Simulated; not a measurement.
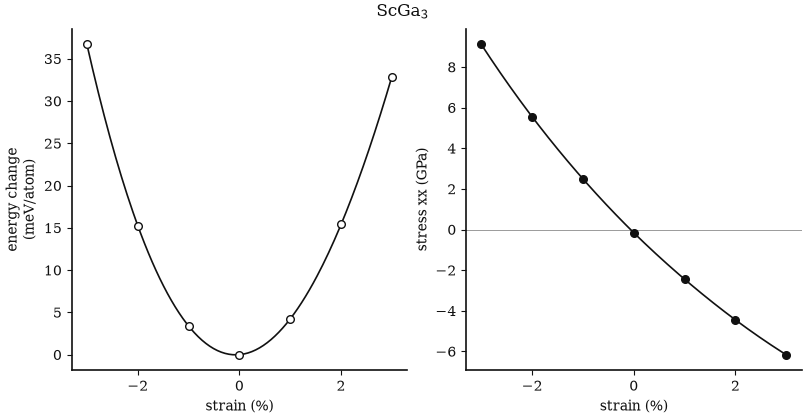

Energy change and stress xx against strain for ScGa₃, space group Pm-3m (No. 221).

The stress yy equals the stress xx; the stress zz equals the stress xx.

The energy rises on both sides of the starting structure, which is therefore the lowest of these points. The energy change is 36.69 meV/atom at strain −3 % and 32.89 meV/atom at 3 %; the lowest computed point is at strain 0 % (0.00 meV/atom). The stress xx falls from 9.11 GPa at strain −3 % to −6.17 GPa at 3 %, and changes sign near 0 %. The solid is metallic at every point.

How it was computed, with an electronic-structure code: energy, stress and cell of a relaxed crystal along a series of strains, atoms and what the cell freedom names relaxed within the symmetry; stress is positive in compression; plane waves with PAW datasets, Γ-centred k mesh; energies extrapolated to zero smearing. Level: PBEsol, no spin polarisation.

- wave cutoff: 420 eV
- k mesh: 14×14×14
- occupations: Gaussian
- smearing width: 0.1 eV
- strain kind: isotropic
- cell freedom: cell held, all vectors scaled

Cell as given: a = 4.049 Å, b = 4.049 Å, c = 4.049 Å, α = 90.00°, β = 90.00°, γ = 90.00°; 4 atoms.

Note: given cell holds a small stress on this mesh.

Cost: 7 timed runs behind this (PBEsol single point; inputs of 4 atoms) took 13 to 21 s of wall time each (median 18 s), on one thread of Arm Neoverse V1. Launch command: `dft run input.yaml --threads 1 --pin off --max-ram 2560MiB --backend cpu --events-out ev --progress --plain --runs-dir out`. The hosts were shared with other jobs. The program was a development build.
